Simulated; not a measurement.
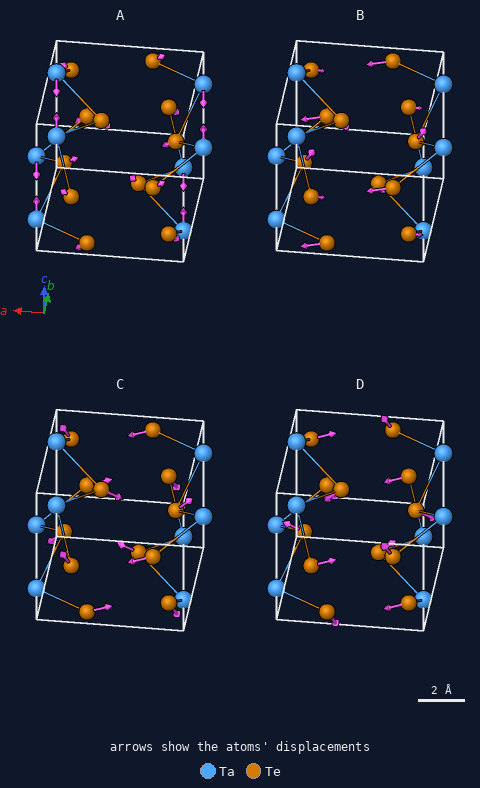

Four optical modes of solid TaTe4 at the zone centre, in no order (one member of each degenerate set). The pink arrows are the displacements of the atoms (eigenvector over the root of the mass), of arbitrary overall length and sign. The picture is a ball-and-stick view of the cell of the calculation, seen from a free direction.

All numbers below come from an electronic-structure code, DFT PBEsol, scalar-relativistic, plane waves, PAW. Settings: plane-wave cutoff 420 eV; k-point mesh 6 × 6 × 6; occupations fermi dirac; smearing width 0.15 eV; no spin polarisation.

The frequencies depend somewhat on the k-mesh and the smearing.

Q: Order them from the lowest to the highest frequency (imaginary ones first).

A: A (56 cm⁻¹), C (104 cm⁻¹), B (129 cm⁻¹), D (151 cm⁻¹). A, A₂g: Atoms of one kind move against one another, with no net shift of any sublattice; it mainly bends the Ta–Te, Te–Te bonds; the kinetic energy is shared as Ta 59 %, Te 41 %. C, B₁g: The Ta atoms stay at rest; atoms of one kind move against one another, with no net shift of their sublattice. B, E_u: The Ta atoms hardly move; atoms of one kind move against one another, with no net shift of their sublattice; it stretches short Ta–Te bonds (2.86 Å). D, B₂g: The Ta atoms stay at rest; atoms of one kind move against one another, with no net shift of their sublattice; it stretches the Te–Te bonds (2.96 Å). The crystal is metallic in this run.

Time and hardware: the PBEsol phonon run behind this took 40 min of wall time on 2 threads of Arm Neoverse V2, with a peak memory of 6.4 GiB. The command was `dft run input.yaml --threads 2 --pin off --max-ram 7168MiB --backend cpu --events-out ev --progress --plain --runs-dir out`. The host was shared, so the time is rough. The program was a development build.
